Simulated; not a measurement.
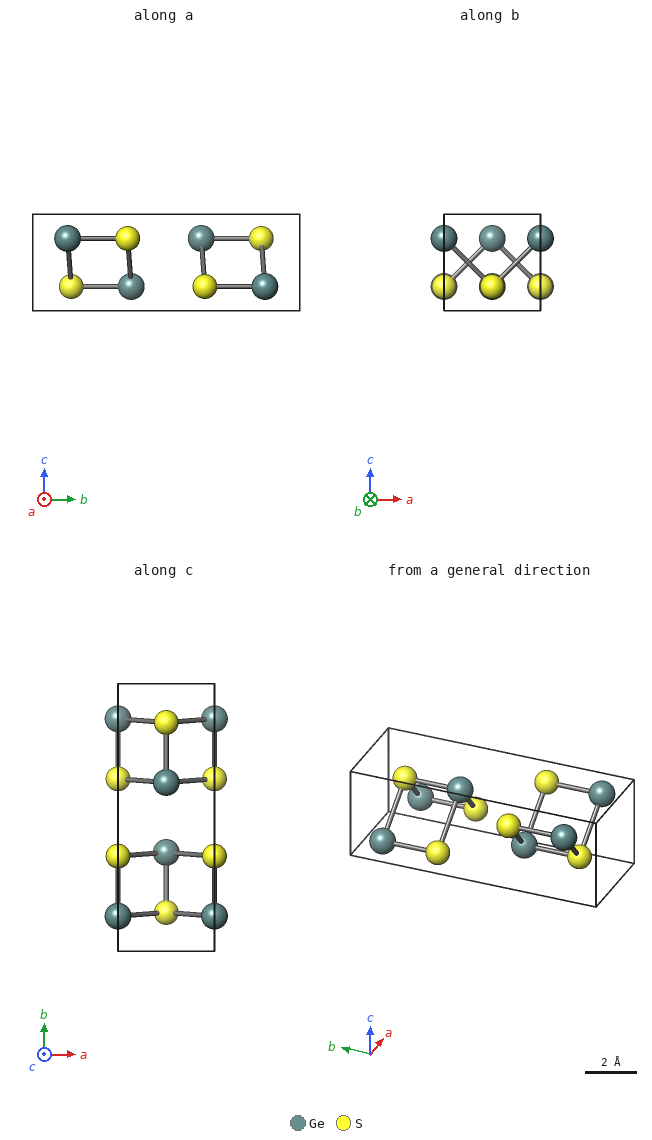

Ball-and-stick representation of a periodic structure, projected along the a axis, along the b axis, along the c axis and from a general direction. One conventional unit cell is outlined, and atoms on its boundary appear in each equivalent place.

The cell is given by a = 3.832 Å, b = 10.615 Å, c = 3.820 Å, α = 90.00°, β = 90.00°, γ = 90.00°.

The bonds drawn are Ge–S up to 2.93 Å (cut-off distances).

Question: What is the chemical formula?

Answer: GeS. The cell holds 4 Ge, 4 S, counting shared atoms by their share.

Question: Identify the Bravais lattice.

Answer: Base-centred orthorhombic.

Question: State the space group and its number.

Answer: Cmcm (No. 63), with Ge on 4c and S on 4c.

Question: What extended units do the bonds make?

Answer: The contacts within bonding distance build GeS layers parallel to (010).

The starting point was a structure listed in the Materials Project. Earlier steps of the study may have refined or changed the cell and positions. It went into a calculation with the program.

Cost: the PBE+D3(BJ) single point behind this (12 atoms in its input) took 28 s of wall time on 2 threads of Arm Neoverse V2, with a peak memory of 0.91 GiB. The host was shared with other jobs. The program was a development build.
